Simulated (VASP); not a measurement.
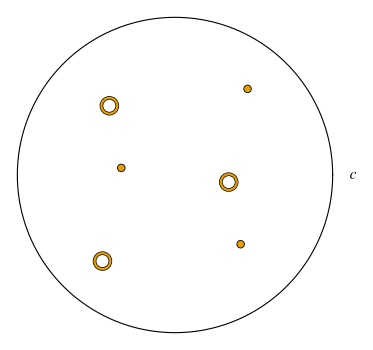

Stereographic projection: filled dots lie in the upper hemisphere, open rings in the lower. The a axis points at the viewer. The poles are all faces of one general form. Computed from the symmetry operations of a computed or model structure of composition Al2O3.

### Identify the point group and its elements.

-3 (S6), order 6, trigonal system: one threefold axis, an inversion centre.

### Can such a crystal be piezoelectric, pyroelectric or chiral?

It is centrosymmetric, so neither piezoelectric nor pyroelectric; it is not chiral.

Timing: the PBE cell relaxation behind this (10 atoms in its input) needed 6.8 min on one MPI rank of Intel Xeon 6975P-C (Granite Rapids). The host was shared with other jobs, which can slow a run.
